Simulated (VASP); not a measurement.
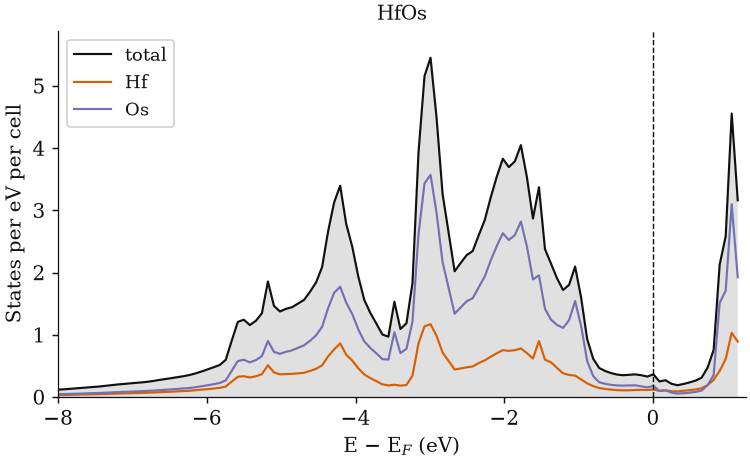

Density of states of CsCl-type HfOs, space group Pm-3m (No. 221), 2 atoms in the cell (cubic a = 3.239 Å). Method: PBEsol, VASP PAW PBE potentials, release 64 (Hf_pv, Os), no spin polarisation, no spin-orbit coupling, 7×7×7 k mesh in the self-consistent step, 520 eV cutoff, Methfessel-Paxton smearing of 0.1 eV (VASP 6.6.1). Energies are counted from the Fermi level. The partial curves are projected inside the PAW spheres; the rest of the total lies in parts that aren't drawn and between the spheres.

It is a metal. The density of states at the Fermi level is about 0.31 per eV and cell (mean within 0.25 eV), or 0.15 per atom. By projected weight, the states within 0.3 eV of the Fermi level are Os (56 %) and Hf (44 %). The tallest peak in the window is at −3.0 eV.

The density of states was taken on a 11×11×11 mesh with the tetrahedron method. The PAW data sets were made with another functional. Spin-orbit coupling is left out, which matters for Os and Hf. The k mesh is thin for a metal, so its Fermi level is uncertain by some hundredths of an eV. The cell was derived from a database entry in an earlier step, so it needn't be the measured one.

Cost: the VASP run behind this (2 atoms in its input) needed 9.1 s on one MPI rank of Intel Xeon 6975P-C (Granite Rapids). The command was `mpirun -np 1 vasp_std > vasp.out`. The host was shared, so the time is rough.
